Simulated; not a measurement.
# TiO: one change and its effect

System: TiO (P-6m2, 2 atoms in the cell).
Method of run A: DFT r2SCAN, scalar-relativistic, plane waves, PAW, no spin polarisation.

The structure derives from an entry of the Crystallography Open Database. Text and figures count atoms from 1; the logs count them from 0 in places.

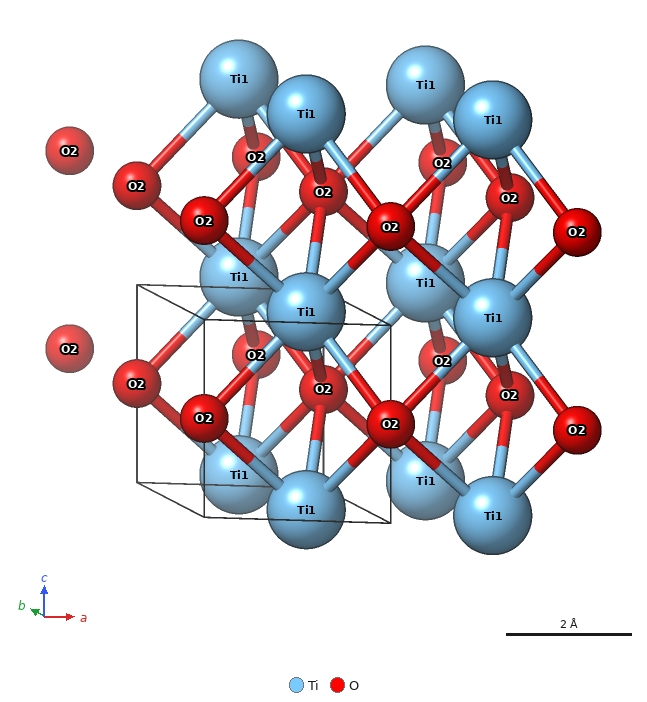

Figure 1. The structure as given in the input (ball-and-stick view of the cell of the calculation, repeated 2 × 2 × 2, seen slightly off an axis; atoms are numbered from 1 in the order of the input). An atom can appear more than once, as a periodic image.

**The input, run A**
```yaml
crystal:
  lattice:
    - [3.0309987015, 0.0, 0.0]
    - [-1.5154993507, 2.6249218743, 0.0]
    - [0.0, 0.0, 3.2377]
  atoms:
    - { symbol: Ti, position: [0.6666666667, 0.3333333333, 0.0] }
    - { symbol: O, position: [0.0, 0.0, 0.5] }
basis:
  ecutwfc: 500
kpoints:
  mp_grid: { grid: [1, 1, 1] }
hamiltonian:
  xc: r2scan
scf:
  occupations: { method: gaussian, width: 0.01 }
output:
  forces: true
  stress: true
  eigenvalues: true
```

Command:
```bash
dft run input.yaml --threads 1 --pin off --max-ram 2560MiB --backend cpu --events-out ev --progress --plain --runs-dir out
```

Hardware: 1 thread of Arm Neoverse V1, 24 GiB of memory available, shared host.

**Output, shortened to warnings, some set-up lines, iterations and results (run A)**
```
Basis set: ecut = 500 eV, 647 PW (Γ), exchange–correlation on 96×96×96 points (64 copies of the dense FFT grid, shifted against one another)
Symmetry: 12 space group operations
k-points: 1
Initial density: superposition of atomic densities (neutral atoms: chi_scale 0, normalization atom), corrected by the library's trained network
[...]
SCF iter   1: F=—  HF=-3071.420062 eV  |F-HF|=—  |Δ(HF+E_count)|=         —  Δρ=1.21e-1  dr2=3.47e0  dr2_τ=4.11e-1  ethr=1.77e-3  ⟨swp⟩=6.0  Hψ=64  notcnv=0
SCF iter   2: F=—  HF=-3073.457503 eV  |F-HF|=—  |Δ(HF+E_count)|=    2.04e0  Δρ=3.10e-1  dr2=2.98e1  dr2_τ=1.95e0  ethr=1.77e-3  ⟨swp⟩=3.0  Hψ=36  notcnv=0  recentre
SCF iter   3: F=—  HF=-3071.193522 eV  |F-HF|=—  |Δ(HF+E_count)|=    2.26e0  Δρ=8.14e-2  dr2=1.53e0  dr2_τ=5.93e-2  ethr=1.77e-3  ⟨swp⟩=2.0  Hψ=34  notcnv=0
SCF iter   4: F=—  HF=-3071.006866 eV  |F-HF|=—  |Δ(HF+E_count)|=   1.87e-1  Δρ=3.97e-2  dr2=2.40e-1  dr2_τ=1.72e-2  ethr=1.77e-3  ⟨swp⟩=2.0  Hψ=25  notcnv=0
SCF iter   5: F=—  HF=-3071.169456 eV  |F-HF|=—  |Δ(HF+E_count)|=   1.63e-1  Δρ=6.69e-2  dr2=1.48e0  dr2_τ=6.46e-2  ethr=1.33e-3  ⟨swp⟩=2.0  Hψ=25  notcnv=0  recentre
SCF iter   6: F=—  HF=-3070.994765 eV  |F-HF|=—  |Δ(HF+E_count)|=   1.75e-1  Δρ=1.66e-2  dr2=5.79e-2  dr2_τ=5.01e-3  ethr=1.33e-3  ⟨swp⟩=2.0  Hψ=25  notcnv=0
SCF iter   7: F=—  HF=-3070.994625 eV  |F-HF|=—  |Δ(HF+E_count)|=   1.40e-4  Δρ=1.09e-2  dr2=3.95e-2  dr2_τ=1.08e-3  ethr=3.22e-4  ⟨swp⟩=2.0  Hψ=16  notcnv=0
SCF iter   8: F=—  HF=-3070.990615 eV  |F-HF|=—  |Δ(HF+E_count)|=   4.01e-3  Δρ=4.72e-3  dr2=7.84e-3  dr2_τ=1.64e-4  ethr=2.19e-4  ⟨swp⟩=2.0  Hψ=17  notcnv=0
SCF iter   9: F=—  HF=-3070.989542 eV  |F-HF|=—  |Δ(HF+E_count)|=   1.07e-3  Δρ=1.07e-3  dr2=3.99e-4  dr2_τ=8.71e-6  ethr=4.36e-5  ⟨swp⟩=2.0  Hψ=17  notcnv=0
SCF iter  10: F=—  HF=-3070.989492 eV  |F-HF|=—  |Δ(HF+E_count)|=   5.01e-5  Δρ=1.66e-4  dr2=8.77e-6  dr2_τ=6.32e-7  ethr=2.22e-6  ⟨swp⟩=2.0  Hψ=17  notcnv=0
SCF iter  11: F=—  HF=-3070.989487 eV  |F-HF|=—  |Δ(HF+E_count)|=   4.32e-6  Δρ=2.96e-5  dr2=2.69e-7  dr2_τ=6.10e-9  ethr=4.87e-8  ⟨swp⟩=1.0  Hψ=13  notcnv=0
SCF iter  12: F=-3070.989487 eV  HF=-3070.989487 eV  |F-HF|=1.36e-8  |Δ(HF+E_count)|=   4.02e-8  Δρ=6.91e-6  dr2=1.53e-8  dr2_τ=6.05e-10  ethr=5.56e-10  ⟨swp⟩=5.0  Hψ=49  …
SCF 1 converged in 12 iterations: F = -3070.989487 eV  dr2 = 1.53e-8
SCF converged after 12 iterations
Free energy (F): -3070.989487 eV
Harris-Foulkes:  -3070.989487 eV  (|F-HF|=1.36e-8)
Internal energy: -3070.989487 eV  (E = F + TS)
E sigma→0 (E₀):  -3070.989487 eV
Fermi energy:    11.141470 eV
--- Per-component energies (eV) ---
  E_band       = -187.103149
  E_kinetic    = 448.630083
  E_local      = -1114.782033  (includes V_loc(G=0)·N_el)
  E_nonlocal   = 54.365794
  E_hartree    = 430.944223
  E_xc         = -165.064580
  E_vxc        = -237.009688  (∫ρ·V_xc dr)
  E_paw        = -1216.628087  (= ΣΔE_a)
  E_vpaw       = -216.460263  (= ΣTr[D̂ρ^β])
  E_aug_tail   = 0.001267  (compensation charges beyond the density's cutoff)
  E_vtau       = 16.262801  (kinetic-family band-sum trace: ∫τ·v_τ [+ j·A + Jᵃ·Aᵃ] dr)
  E_ewald      = -1508.170757
  E_core_change = -0.285398  (= ΣΔE_core)
  E_smearing   = -0.000000  (= −TS)
  E_closure    = -0.000000  (closes the sum)
  Σ components = -3070.989487   (vs F -3070.989487, Δ=0.00e0)
--- Forces (eV/Å), atoms counted from 1 ---
  atom   1  Ti     0.00000000    -0.00000000     0.00000000
  atom   2  O     -0.00000000     0.00000000     0.00000000
  max |Σ_I F_I| component: 1.99e-23 eV/Å
--- Stress (GPa, compression-positive) ---
       -4.945027       0.000000       0.000000
        0.000000      -4.945027       0.000000
        0.000000       0.000000     -24.481453
  P = ⅓ Tr σ = -11.4572 GPa (-114.572 kbar)
```

The input of run B differs as follows (lines with − go, lines with + come):
```diff
-  mp_grid: { grid: [1, 1, 1] }
+  mp_grid: { grid: [12, 12, 10] }
```

Predict how the results change.

The free energy of run B is 1837.9 meV per atom lower, which measures how much it depends on this numerical setting. The gap on the mesh goes from 3.37 to 0.17 eV. The pressure goes from −11.46 to −39.62 GPa. The SCF takes 8 iterations against 12. The irreducible k-points go from 1 to 114.

**Output, shortened to warnings, some set-up lines, iterations and results (run B)**
```
Basis set: ecut = 500 eV, 647 PW (Γ), exchange–correlation on 96×96×96 points (64 copies of the dense FFT grid, shifted against one another)
Symmetry: 12 space group operations
k-points: 114 of 1440 (time reversal used)
Initial density: superposition of atomic densities (neutral atoms: chi_scale 0, normalization atom), corrected by the library's trained network
[...]
SCF iter   1: F=—  HF=-3074.618498 eV  |F-HF|=—  |Δ(HF+E_count)|=         —  Δρ=2.57e-2  dr2=2.00e-1  dr2_τ=6.57e-2  ethr=1.77e-3  ⟨swp⟩=4.5  Hψ=6897  notcnv=0
SCF iter   2: F=—  HF=-3074.710438 eV  |F-HF|=—  |Δ(HF+E_count)|=   9.19e-2  Δρ=3.19e-2  dr2=2.50e-1  dr2_τ=3.02e-2  ethr=1.11e-3  ⟨swp⟩=2.8  Hψ=3753  notcnv=0
SCF iter   3: F=—  HF=-3074.663394 eV  |F-HF|=—  |Δ(HF+E_count)|=   4.70e-2  Δρ=5.53e-3  dr2=4.35e-3  dr2_τ=5.10e-4  ethr=1.11e-3  ⟨swp⟩=2.0  Hψ=2845  notcnv=0
SCF iter   4: F=—  HF=-3074.664940 eV  |F-HF|=—  |Δ(HF+E_count)|=   1.55e-3  Δρ=2.73e-3  dr2=8.37e-4  dr2_τ=1.85e-4  ethr=2.42e-5  ⟨swp⟩=2.4  Hψ=2350  notcnv=0
SCF iter   5: F=—  HF=-3074.665307 eV  |F-HF|=—  |Δ(HF+E_count)|=   3.67e-4  Δρ=4.16e-4  dr2=6.11e-5  dr2_τ=2.90e-6  ethr=4.65e-6  ⟨swp⟩=2.3  Hψ=2445  notcnv=0
SCF iter   6: F=—  HF=-3074.665299 eV  |F-HF|=—  |Δ(HF+E_count)|=   8.62e-6  Δρ=2.24e-4  dr2=1.60e-5  dr2_τ=8.86e-7  ethr=3.39e-7  ⟨swp⟩=2.0  Hψ=1987  notcnv=0
SCF iter   7: F=—  HF=-3074.665297 eV  |F-HF|=—  |Δ(HF+E_count)|=   2.08e-6  Δρ=8.74e-5  dr2=2.43e-6  dr2_τ=4.38e-8  ethr=8.91e-8  ⟨swp⟩=1.2  Hψ=1515  notcnv=0
SCF iter   8: F=-3074.665296 eV  HF=-3074.665296 eV  |F-HF|=2.87e-8  |Δ(HF+E_count)|=   3.48e-7  Δρ=1.08e-5  dr2=3.84e-8  dr2_τ=4.84e-10  ethr=5.56e-10  ⟨swp⟩=3.1  Hψ=5276  …
SCF 1 converged in 8 iterations: F = -3074.665296 eV  dr2 = 3.84e-8
SCF converged after 8 iterations
Free energy (F): -3074.665296 eV
Harris-Foulkes:  -3074.665296 eV  (|F-HF|=2.87e-8)
Internal energy: -3074.665296 eV  (E = F + TS)
E sigma→0 (E₀):  -3074.665296 eV
Fermi energy:    11.833305 eV
--- Per-component energies (eV) ---
  E_band       = -197.016619
  E_kinetic    = 440.348973
  E_local      = -1105.778440  (includes V_loc(G=0)·N_el)
  E_nonlocal   = 54.668989
  E_hartree    = 424.260351
  E_xc         = -164.495391
  E_vxc        = -235.845993  (∫ρ·V_xc dr)
  E_paw        = -1215.214784  (= ΣΔE_a)
  E_vpaw       = -214.826583  (= ΣTr[D̂ρ^β])
  E_aug_tail   = 0.001161  (compensation charges beyond the density's cutoff)
  E_vtau       = 15.895164  (kinetic-family band-sum trace: ∫τ·v_τ [+ j·A + Jᵃ·Aᵃ] dr)
  E_ewald      = -1508.170757
  E_core_change = -0.285398  (= ΣΔE_core)
  E_smearing   = -0.000000  (= −TS)
  E_closure    = 0.000000  (closes the sum)
  Σ components = -3074.665296   (vs F -3074.665296, Δ=0.00e0)
--- Forces (eV/Å), atoms counted from 1 ---
  atom   1  Ti    -0.00000000     0.00000000     0.00000000
  atom   2  O      0.00000000    -0.00000000     0.00000000
  max |Σ_I F_I| component: 6.94e-17 eV/Å
--- Stress (GPa, compression-positive) ---
      -32.529964       0.000000       0.000000
        0.000000     -32.529964       0.000000
        0.000000       0.000000     -53.785162
  P = ⅓ Tr σ = -39.6150 GPa (-396.150 kbar)
```

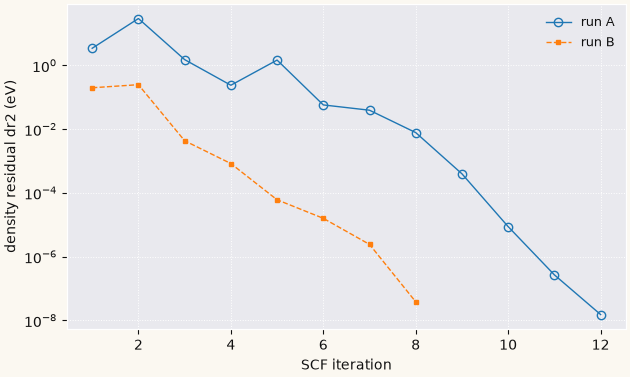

Figure 2. Convergence of the two runs: density residual dr2 against the SCF iteration. Run A takes 12 iterations in all, and run B takes 8.

**The two runs side by side**

| quantity | run A | run B |
| --- | --- | --- |
| outcome | converged | converged |
| free energy per atom (eV) | −1535.4947 | −1537.3326 |
| gap on the mesh (eV) | 3.37 | 0.17 |
| pressure (GPa) | −11.46 | −39.62 |
| largest force (eV/Å) | 0.000 | 0.000 |
| SCF iterations | 12 | 8 |
| irreducible k-points | 1 | 114 |
| plane waves at Γ | 647 | 647 |
| wall time (shared host) | 1.4 s | 8.5 s |

For run A: So coarse a mesh can miss the band edges, so the true gap of this method can be much smaller, or zero. The k-point mesh is coarse for a cell of this size, so the results may not be converged. For run B: The cell is under a tension of 40 GPa at this level, so it is not at its equilibrium volume.
